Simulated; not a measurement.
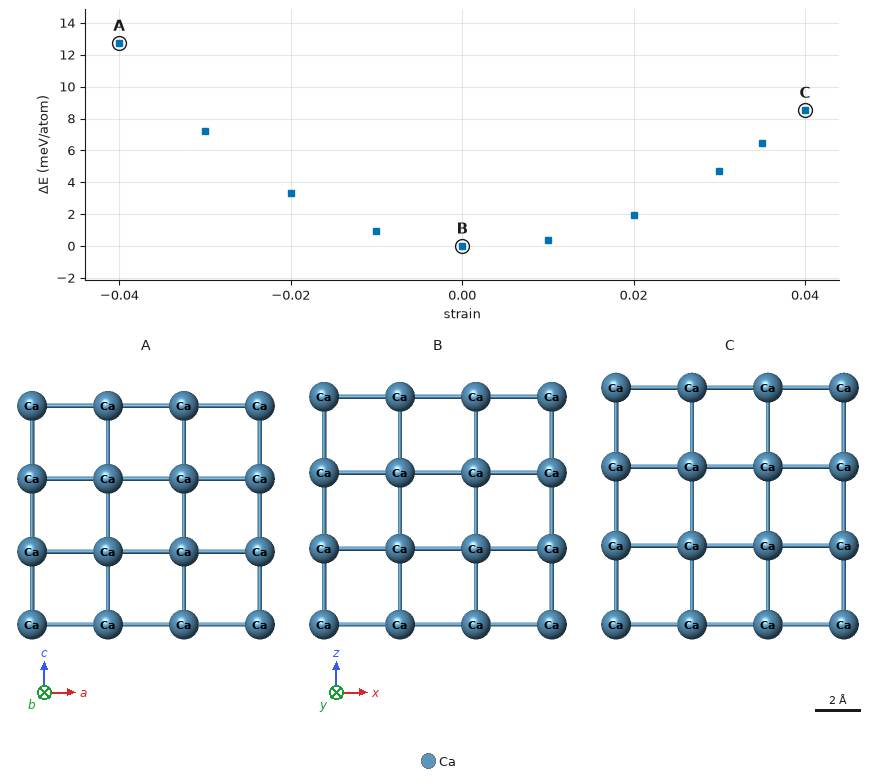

A scan of crystalline Ca (Pm-3m): the cell is strained along z alone, with the atoms kept at their fractional coordinates. x, y and z are the Cartesian axes of the input. The lettered frames are marked on the plot. Style: ball-and-stick. Shown: the cell of the calculation, repeated 3 × 1 × 3 with one cell outlined, along the b axis.

The calculation used an electronic-structure code, DFT PBEsol, scalar-relativistic, plane waves, PAW. Set-up: plane-wave cutoff 420 eV; k-point mesh 18 × 18 × 18; occupations gaussian; smearing width 0.15 eV; no spin polarisation. Energies (free energies at the smearing named) are counted from the relaxed crystal.

Q: Describe the profile.

A: Of the computed points the lowest is at the strain 0.00, 0.0 meV/atom. At the ends of the scan the energy is 12.7 meV/atom (−0.04) and 8.5 meV/atom (0.04). The curvature at zero strain, (1/V) d²E/dε², is about 52 GPa; it is C₃₃ with clamped ions. The distortion takes the space group from Pm-3m to P4/mmm. At the strain −0.04 the cell of the drawing goes c 3.447 → 3.309 Å.

Timing: 10 of the runs behind this (PBEsol single point) took 3.6 to 17 s of wall time each (median 12 s), on one thread (processor not recorded). The program was a development build.
